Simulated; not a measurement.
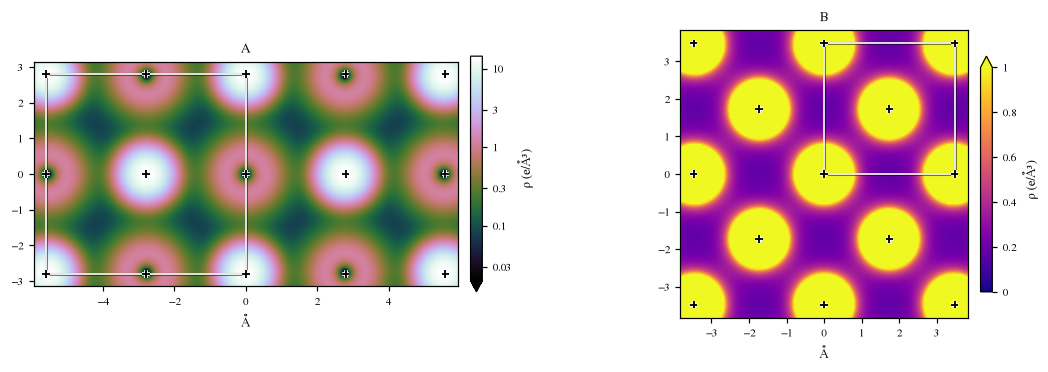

The valence pseudo-density of 2 systems, each on a plane through atoms (crosses mark nuclei in the plane).

These are results of DFT, LDA, PAW with the program's default frozen-core files, scalar-relativistic, not measurements.

System 1: Ni, the (100) plane of the conventional cell. Space group Fm-3m; computed pressure about −11 GPa in this cell; computed without spin polarisation.

```yaml
crystal:
  lattice:
    - [3.47624, 0.00000, 0.00000]
    - [0.00000, 3.47624, 0.00000]
    - [0.00000, 0.00000, 3.47624]
  atoms:
    - { symbol: Ni, position: [0.00000, 0.00000, 0.00000] }
    - { symbol: Ni, position: [0.50000, 0.50000, 0.00000] }
    - { symbol: Ni, position: [0.50000, 0.00000, 0.50000] }
    - { symbol: Ni, position: [0.00000, 0.50000, 0.50000] }
```

System 2: GdS, the (100) plane of the conventional cell. Space group Fm-3m; a structure from a database of computed crystals, not necessarily the ambient phase; computed pressure about −7 GPa in this cell; computed without spin polarisation.

```
Gd S
1.0
     5.59120    0.00000    0.00000
     0.00000    5.59120    0.00000
     0.00000    0.00000    5.59120
Gd S
4 4
Direct
  0.00000 0.00000 0.00000
  0.50000 0.50000 0.00000
  0.50000 0.00000 0.50000
  0.00000 0.50000 0.50000
  0.50000 0.00000 0.00000
  0.00000 0.50000 0.00000
  0.00000 0.00000 0.50000
  0.50000 0.50000 0.50000
```

> Match each panel to its system.

Panel A is system 2, GdS: the plane holds Gd and S. Gd–S (2.80 Å): ρ is about 0.27 e/Å³ halfway. Panel B is system 1, Ni: the plane holds Ni. Ni–Ni (2.46 Å): ρ at the midpoint is about 0.34 e/Å³.

Timing: of two timed runs behind this, the shorter needed 2.1 s of wall time and the longer 3.7 s, on one thread of Arm Neoverse V1 or Arm Neoverse V2. Launch command: `dft run input.yaml --threads 1 --pin off --max-ram 3072MiB --backend cpu --events-out ev --progress --plain --runs-dir out`. The hosts were shared with other jobs. The program was a development build.
